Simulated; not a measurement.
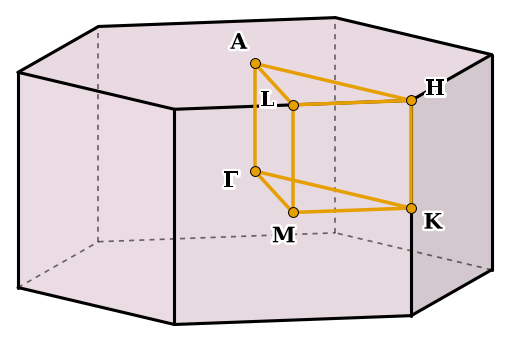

The figure shows the first Brillouin zone with its special points and a band path. Crystal: InSb, the geometry relaxed with DFT PBE, scalar-relativistic, plane waves, PAW; the starting structure was generated, so it need not be a known form of this composition. All values are computed from the atomic coordinates in the standard setting (tolerance 0.002 Å).

Labels and path follow the convention of Hinuma et al. (2017), as computed by seekpath.

What lattice type do the shape and the labels point to?

A primitive hexagonal lattice (hP; extended symbol hP2). The zone is a hexagonal prism in its combinatorial type: 8 faces (6 with 4 edges, 2 with 6 edges), 18 edges, 12 vertices.

In which order does the conventional band path visit the special points?

Γ–M–K–Γ–A–L–H–A | L–M | H–K

Timing: the PBE cell relaxation behind this (4 atoms in its input) needed 63 s of wall time on one thread of Intel Xeon 6975P-C (Granite Rapids), with a peak memory of 0.63 GiB. The host was shared, and the program was a development build.
